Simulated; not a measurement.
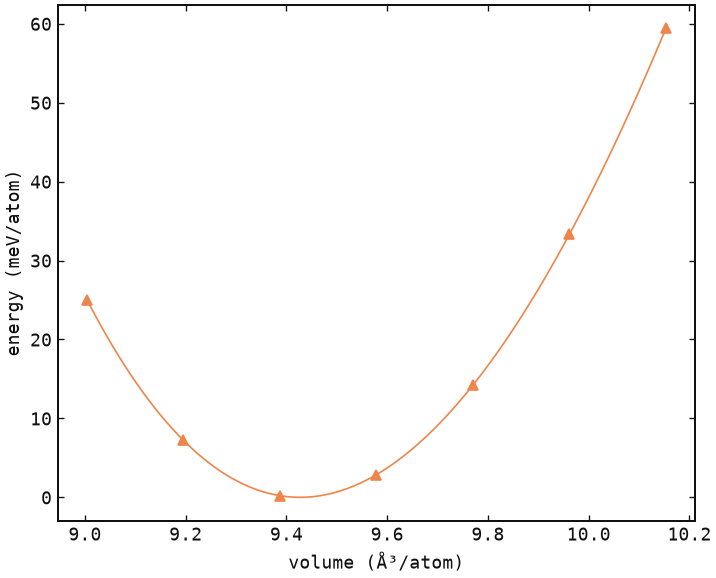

The picture above shows the energy against volume.

How it was computed, with an electronic-structure code: all-electron LAPW DFT, no spin polarisation; energies at scaled volumes of the given cell, shape and fractions fixed, counted from the fit's minimum, third-order Birch-Murnaghan fit. Level: PBEsol.

**For which of these solids was it computed?**
A. WN₂, P-6m2 (No. 187)
B. NbAl₃, I4/mmm (No. 139)
C. BN, P6_3/mmc (No. 194)
D. BP, P6_3mc (No. 186)

A, WN₂: energy from 0.21 meV/atom to 59.41 meV/atom, V0 9.427 Å³/atom, B0 389 GPa. The others give: NbAl₃, energy from 0.39 meV/atom to 27.11 meV/atom, V0 15.65 Å³/atom, B0 133 GPa; BN, energy from 0.51 meV/atom to 35.30 meV/atom, V0 9.045 Å³/atom, B0 242 GPa; BP, energy from 0.49 meV/atom to 26.59 meV/atom, V0 11.54 Å³/atom, B0 170 GPa.

For BN, limits of the calculation: shape and atomic fractions are frozen while scaling, which makes layered, chain and framework solids too stiff.

For BP, limits of the calculation: shape and atomic fractions are frozen while scaling, which makes layered, chain and framework solids too stiff.

For NbAl₃, limits of the calculation: shape and atomic fractions are frozen while scaling, which makes layered, chain and framework solids too stiff.

For WN₂, limits of the calculation: shape and atomic fractions are frozen while scaling, which makes layered, chain and framework solids too stiff.

Run times: 4 timed runs behind this (PBEsol equation of state; inputs of 3 to 4 atoms) took 59 s to 4.2 min of wall time each, on 2 threads of various AMD EPYC and Arm Neoverse processors. The hosts were shared, and the program was a development build.
